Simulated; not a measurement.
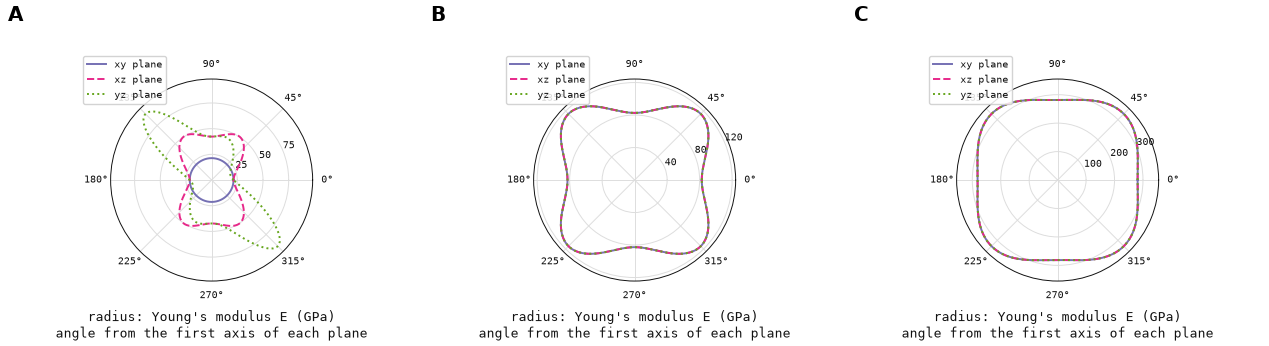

Each panel shows the Young's modulus as a function of direction in the xy, xz and yz planes for one of these solids: BeTe, F-43m (No. 216), 21.3 Å³/atom; MgO, Fm-3m (No. 225), 9.2 Å³/atom; Te, P3_121 (No. 152), 33.9 Å³/atom.

Method: plane-wave DFT, no spin polarisation; elastic constants in Voigt order on the axes of the given cell. Level: PBE.

**Match the panels to the solids.**

A is Te (E along x, y, z: 21.3, 21.3, 42.3 GPa); B is BeTe (E along x, y, z: 82.6, 82.6, 82.6 GPa); C is MgO (E along x, y, z: 281, 281, 281 GPa).

For BeTe, limits of the calculation: cell stressed by over 3 GPa.

For MgO, limits of the calculation: cell stressed by over 3 GPa.

Cost: 3 timed runs behind this (PBE elastic-constant) took 3.3 s to 1.9 min of wall time each, on 2 threads of Arm Neoverse V1 or Intel Xeon at 2.5 GHz (Skylake/Cascade Lake). Shared hosts; development build.
